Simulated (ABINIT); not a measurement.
# CeO (Fm-3m) in ABINIT: notebook

Runs on CeO. Level: PBE. Tasks: single point.

Everything below comes from runs of ABINIT 10.8.3 (patched build). Logs are shortened: lines on timing, memory, paths and dates and some standing lists are left out, and cuts for length are marked. The log counts tension as positive stress, the text compression.

## 1. The structure

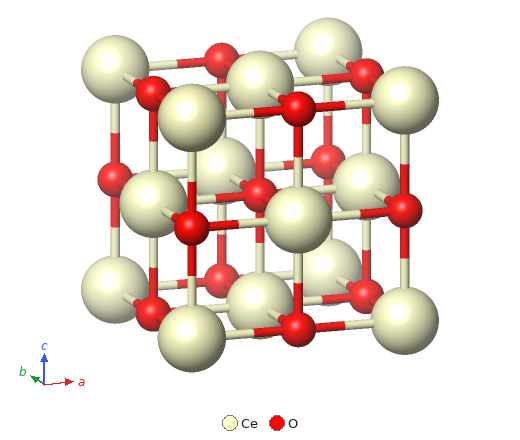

The structure, seen slightly off an axis (cerium light yellow, oxygen red).

The cell comes from a database or a generator and needn't be the stable form of this composition.

## 2. Single point, PBE, non-collinear spin, ferromagnetic start

Contents of run.abi:

```
# Pseudopotentials
pp_dirpath "./"
pseudos "Ce.GGA_PBE-dft.xml, O.GGA_PBE-dft.xml"

# Structure
acell 3*1.0
rprim
     0.0000000000     4.6924572545     4.6924572545
     4.6924572545     0.0000000000     4.6924572545
     4.6924572545     4.6924572545     0.0000000000
ntypat 2
znucl 58 8
natom 2
typat 1 2
xred
     0.0000000000     0.0000000000     0.0000000000
     0.5000000000     0.5000000000     0.5000000000

# Plane-wave basis
ecut 16.0
pawecutdg 32.0
pawxcdev 0

# k points
kptopt 3
ngkpt 4 4 4
nshiftk 1
shiftk 0.0 0.0 0.0

# Exchange and correlation
ixc 11

# Bands and occupations
nband 34
occopt 3
tsmear 0.00183747

# Spin
nsppol 1
nspinor 2
nspden 4
spinat
     1.0000000000     0.0000000000     0.0000000000
     0.0000000000     0.0000000000     0.0000000000
nsym 1
pawspnorb 0

# SCF cycle
nstep 80
tolvrs 1.0e-9

# Output
iomode 3
prtwf 0
prteig 0
prtebands 0
enunit 2
prtden 1
prtvha 1
prtvclmb 1
prtpot 1
```

Potentials or basis: unnamed-code PAW PBE default generated set, frozen core.

On the command line:

```console
$ abinit run.abi > log 2>&1
```

run.abo:

```text
[... set-up lines left out ...]
 ETOT  1  -55.444314364847    -5.544E+01 1.205E+00 9.398E+00 9.073E-02 9.073E-02
 ETOT  2  -55.636157957006    -1.918E-01 3.511E-01 2.950E+01 4.865E-01 5.772E-01
 ETOT  3  -55.554362682706     8.180E-02 1.959E-01 1.417E+00 5.083E-01 6.894E-02
 ETOT  4  -55.563539027218    -9.176E-03 1.416E-01 5.709E-01 6.318E-03 6.262E-02
 ETOT  5  -55.562103183233     1.436E-03 7.913E-02 1.433E-01 3.021E-02 3.241E-02
 ETOT  6  -55.562262888467    -1.597E-04 8.069E-02 6.162E-02 1.241E-02 2.000E-02
 ETOT  7  -55.562285739956    -2.285E-05 2.928E-02 1.478E-02 1.694E-02 3.063E-03
 ETOT  8  -55.562291165363    -5.425E-06 3.494E-02 1.715E-03 2.070E-03 9.936E-04
 ETOT  9  -55.562291940330    -7.750E-07 1.691E-02 1.908E-04 7.974E-04 3.469E-04
 ETOT 10  -55.562291859442     8.089E-08 1.314E-02 3.623E-05 1.930E-04 1.539E-04
 ETOT 11  -55.562291984945    -1.255E-07 7.682E-03 2.170E-06 2.334E-04 2.969E-04
 ETOT 12  -55.562292011530    -2.658E-08 5.741E-03 2.893E-07 1.242E-04 1.727E-04
 ETOT 13  -55.562292017978    -6.448E-09 2.887E-03 2.428E-07 1.211E-04 5.162E-05
 ETOT 14  -55.562292018292    -3.143E-10 2.166E-03 4.381E-08 4.079E-05 1.083E-05
 ETOT 15  -55.562292018237     5.487E-11 1.816E-03 3.006E-09 9.926E-06 1.241E-06
 ETOT 16  -55.562292018259    -2.224E-11 7.777E-04 3.873E-10 7.152E-07 6.136E-07

 At SCF step   16       nres2   =  3.87E-10 < tolvrs=  1.00E-09 =>converged.

 Cartesian components of stress tensor (hartree/bohr^3)
  sigma(1 1)= -4.76988018E-05  sigma(3 2)=  2.55485928E-11
  sigma(2 2)= -4.76988271E-05  sigma(3 1)= -1.42621264E-10
  sigma(3 3)= -4.76989623E-05  sigma(2 1)= -2.64331304E-10

--- !ResultsGS
iteration_state: {dtset: 1, }
comment   : Summary of ground state results
lattice_vectors:
- [  0.0000000,   4.6924573,   4.6924573, ]
- [  4.6924573,   0.0000000,   4.6924573, ]
- [  4.6924573,   4.6924573,   0.0000000, ]
lattice_lengths: [   6.63614,    6.63614,    6.63614, ]
lattice_angles: [ 60.000,  60.000,  60.000, ] # degrees, (23, 13, 12)
lattice_volume:   2.0664789E+02
convergence: {deltae: -2.224E-11, res2:  3.873E-10, residm:  7.777E-04, diffor: null, }
etotal    :  -5.55622920E+01
entropy   :   0.00000000E+00
fermie    :   3.59284461E-01
cartesian_stress_tensor: # hartree/bohr^3
- [ -4.76988018E-05,  -2.64331304E-10,  -1.42621264E-10, ]
- [ -2.64331304E-10,  -4.76988271E-05,   2.55485928E-11, ]
- [ -1.42621264E-10,   2.55485928E-11,  -4.76989623E-05, ]
pressure_GPa:   1.4033E+00
xred      :
- [  0.0000E+00,   0.0000E+00,   0.0000E+00, Ce]
- [  5.0000E-01,   5.0000E-01,   5.0000E-01,  O]
cartesian_forces: # hartree/bohr
- [  6.31163417E-08,   1.71984504E-08,  -1.85544705E-09, ]
- [ -6.31163417E-08,  -1.71984504E-08,   1.85544705E-09, ]
force_length_stats: {min:   6.54438841E-08, max:   6.54438841E-08, mean:   6.54438841E-08, }
...

 Integrated electronic and magnetization densities in atomic spheres:
 ------------------------------------------------------------------------------------------------------------
 Radius=ratsph(iatom), smearing ratsm=  0.0000. mag(i)=approximate local magnetic moment.
    Atom    Radius     Total density      |mag|      mag(x)      mag(y)      mag(z)    mag(theta)  mag(phi)
    1 Ce   2.63806        9.514579      0.000000    0.000000   -0.000000   -0.000000    0.000000    0.000000
    2  O   1.79524        5.675769      0.000001    0.000001    0.000000    0.000000    0.000000    0.000000
 ------------------------------------------------------------------------------------------------------------
 Total magnetization (spheres)
 (cart.coord.)                                      0.000001    0.000000   -0.000000
 (sph.coord.)                           0.000001                                        0.000000    0.000000
 Total magnetization (exact)
 (cart.coord.)                                      0.000001   -0.000000   -0.000000
 (sph.coord.)                           0.000001                                        0.000000    0.000000

================================================================================

 ----iterations are completed or convergence reached----

 Mean square residual over all n,k,spin=   41.819E-07; max=  77.765E-05
 reduced coordinates (array xred) for    2 atoms
       0.000000000000      0.000000000000      0.000000000000
       0.500000000000      0.500000000000      0.500000000000
 rms dE/dt=  3.3642E-07; max dE/dt=  1.7954E-07; dE/dt below (all hartree)
    1      -0.000000294093     -0.000000433828     -0.000000574204
    2      -0.000000150100      0.000000141100      0.000000179544

 cartesian coordinates (angstrom) at end:
    1      0.00000000000000     0.00000000000000     0.00000000000000
    2      2.48314144053327     2.48314144053327     2.48314144053327

 cartesian forces (hartree/bohr) at end:
    1      0.00000006311634     0.00000001719845    -0.00000000185545
    2     -0.00000006311634    -0.00000001719845     0.00000000185545
 frms,max,avg= 3.7784044E-08 6.3116342E-08   1.296E-08  2.910E-08  1.823E-08 h/b

 cartesian forces (eV/Angstrom) at end:
    1      0.00000324557279     0.00000088437988    -0.00000009541092
    2     -0.00000324557279    -0.00000088437988     0.00000009541092
 frms,max,avg= 1.9429337E-06 3.2455728E-06   6.663E-07  1.496E-06  9.377E-07 e/A
 length scales=  1.000000000000  1.000000000000  1.000000000000 bohr
              =  0.529177210544  0.529177210544  0.529177210544 angstroms
 Fermi (or HOMO) energy (hartree) =   0.35928   Average Vxc (hartree)=  -0.43861
 Eigenvalues (hartree) for nkpt=  64  k points:
 kpt#   1, nband= 34, wtk=  0.01563, kpt=  0.0000  0.0000  0.0000 (reduced coord)
  -0.92217   -0.92217   -0.34872   -0.34872   -0.25282   -0.25282   -0.25282   -0.25282
  -0.25282   -0.25282    0.18910    0.18910    0.18910    0.18910    0.18910    0.18910
   0.35476    0.35476    0.39374    0.39374    0.39374    0.39374    0.39374    0.39375
   0.40104    0.40104    0.40120    0.40154    0.40307    0.40383    0.40561    0.40561
   0.40586    0.40640
      occupation numbers for kpt#   1
   1.00000    1.00000    1.00000    1.00000    1.00000    1.00000    1.00000    1.00000
   1.00000    1.00000    1.00000    1.00000    1.00000    1.00000    1.00000    1.00000
   0.92143    0.92143    0.00000    0.00000    0.00000    0.00000    0.00000    0.00000
   0.00000    0.00000    0.00000    0.00000    0.00000    0.00000    0.00000    0.00000
   0.00000    0.00000
 prteigrs : prtvol=0 or 1, do not print more k-points.

 Fermi (or HOMO) energy (eV) =   9.77663   Average Vxc (eV)= -11.93516
 Eigenvalues (   eV  ) for nkpt=  64  k points:
 kpt#   1, nband= 34, wtk=  0.01563, kpt=  0.0000  0.0000  0.0000 (reduced coord)
 -25.09364  -25.09364   -9.48925   -9.48925   -6.87964   -6.87964   -6.87964   -6.87964
  -6.87964   -6.87964    5.14556    5.14556    5.14556    5.14556    5.14556    5.14556
   9.65353    9.65353   10.71409   10.71409   10.71411   10.71414   10.71416   10.71436
  10.91277   10.91277   10.91722   10.92647   10.96817   10.98886   11.03735   11.03735
  11.04413   11.05863
 prteigrs : prtvol=0 or 1, do not print more k-points.

--- !EnergyTerms
iteration_state     : {dtset: 1, }
comment             : Components of total free energy in Hartree
kinetic             :  2.03126468560894E+01
hartree             :  6.96057869041476E+00
xc                  : -1.10435659686361E+01
Ewald energy        : -5.23284846024224E+01
psp_core            :  4.62190481302110E+00
local_psp           : -2.41639315193335E+01
PAW spherical_terms :  7.90163548915217E-02
internal            : -5.55618353759753E+01
'-kT*entropy'       : -4.58839599524417E-04
total_energy        : -5.55622942155748E+01
total_energy_eV     : -1.51192704861284E+03
...

--- !EnergyTermsDC
iteration_state     : {dtset: 1, }
comment             : '"Double-counting" decomposition of free energy'
band_energy         : -2.50411684833076E+00
Ewald energy        : -5.23284846024224E+01
psp_core            :  4.62190481302110E+00
xc_dc               : -5.26637805476796E+00
PAW spherical_terms : -8.47584861598794E-02
internal            : -5.55618331786599E+01
'-kT*entropy'       : -4.58839599524417E-04
total_energy_dc     : -5.55622920182595E+01
total_energy_dc_eV  : -1.51192698882085E+03
...

--- !EnergyTermsWithPAWCore
iteration_state     : {dtset: 1, }
comment             : 'Components of total free energy, including PAW core contributions'
Total energy        : -8.54098258472382E+03
Total energy DC     : -8.54098258252651E+03
Total energy (eV)   : -2.32411976033117E+05
Total energy DC (eV): -2.32411975973325E+05
...

 Cartesian components of stress tensor (hartree/bohr^3)
  sigma(1 1)= -4.76988018E-05  sigma(3 2)=  2.55485928E-11
  sigma(2 2)= -4.76988271E-05  sigma(3 1)= -1.42621264E-10
  sigma(3 3)= -4.76989623E-05  sigma(2 1)= -2.64331304E-10

-Cartesian components of stress tensor (GPa)         [Pressure=  1.4033E+00 GPa]
- sigma(1 1)= -1.40334720E+00  sigma(3 2)=  7.51665553E-07
- sigma(2 2)= -1.40334794E+00  sigma(3 1)= -4.19606246E-06
- sigma(3 3)= -1.40335192E+00  sigma(2 1)= -7.77689547E-06

== END DATASET(S) ==============================================================
================================================================================

 -outvars: echo values of variables after computation  --------
            acell      1.0000000000E+00  1.0000000000E+00  1.0000000000E+00 Bohr
           etotal     -5.5562292018E+01
            fcart      6.3116341730E-08  1.7198450372E-08 -1.8554470467E-09
                      -6.3116341730E-08 -1.7198450372E-08  1.8554470467E-09
            rprim      0.0000000000E+00  4.6924572545E+00  4.6924572545E+00
                       4.6924572545E+00  0.0000000000E+00  4.6924572545E+00
                       4.6924572545E+00  4.6924572545E+00  0.0000000000E+00
           strten     -4.7698801755E-05 -4.7698827086E-05 -4.7698962299E-05
                       2.5548592848E-11 -1.4262126420E-10 -2.6433130425E-10
           xangst      0.0000000000E+00  0.0000000000E+00  0.0000000000E+00
                       2.4831414405E+00  2.4831414405E+00  2.4831414405E+00
             xred      0.0000000000E+00  0.0000000000E+00  0.0000000000E+00
                       5.0000000000E-01  5.0000000000E-01  5.0000000000E-01
 Calculation completed.
```

It took 5.7 min on 1 thread of Arm Neoverse V1, shared host; peak memory 0.7 GiB.

What came out:

```yaml
Free_energy: -1511.9270 eV
Pressure: 1.4 GPa
Band_gap_on_the_k_mesh: none (metal or under the smearing width)
Net_moment: 0.00 μB per cell
Valence_electrons_inside_the_program's_atomic_spheres: Ce 9.51; O 5.68
```

Levels at points of the mesh, in eV from the Fermi level:
```csv
k point,band 16,band 17,band 18,band 19,band 20,band 21
"(0.00, 0.00, 0.00)",-4.63,-0.12,-0.12,0.94,0.94,0.94
"(0.50, 0.00, 0.00)",-6.00,0.18,0.18,0.36,0.36,0.36
"(0.00, 0.50, 0.00)",-6.00,0.18,0.18,0.36,0.36,0.36
"(0.50, 0.50, 0.00)",-3.63,-2.23,-2.23,0.44,0.44,0.51
"(0.00, 0.00, 0.50)",-6.00,0.18,0.18,0.36,0.36,0.36
"(0.50, 0.00, 0.50)",-3.63,-2.23,-2.23,0.44,0.44,0.51
"(0.00, 0.50, 0.50)",-3.63,-2.23,-2.23,0.44,0.44,0.51
"(0.50, 0.50, 0.50)",-6.00,0.18,0.18,0.36,0.36,0.36
```

Moments on the atoms (μB; x, y, z):
```
Ce  0.00 0.00 0.00
O   0.00 0.00 0.00
```

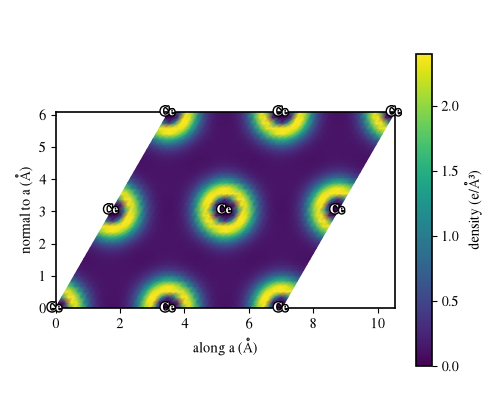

Electron density as the program wrote it (valence pseudo-density with compensation charges) in the ac plane at y = 0.000 (fractional), which holds Ce.

Caveat: the k mesh is coarse (spacing up to 0.55 Å⁻¹), so the values aren't converged; the magnetic or orbital state may not be the lowest; spin-orbit coupling is left out, which moves the levels of the heavy elements; without U or exact exchange the open f shell lies at the Fermi level, which spoils levels, moments and volumes. The state reached can hang on the start; a lower one may exist.

(Part 1 of 2 ends here.)
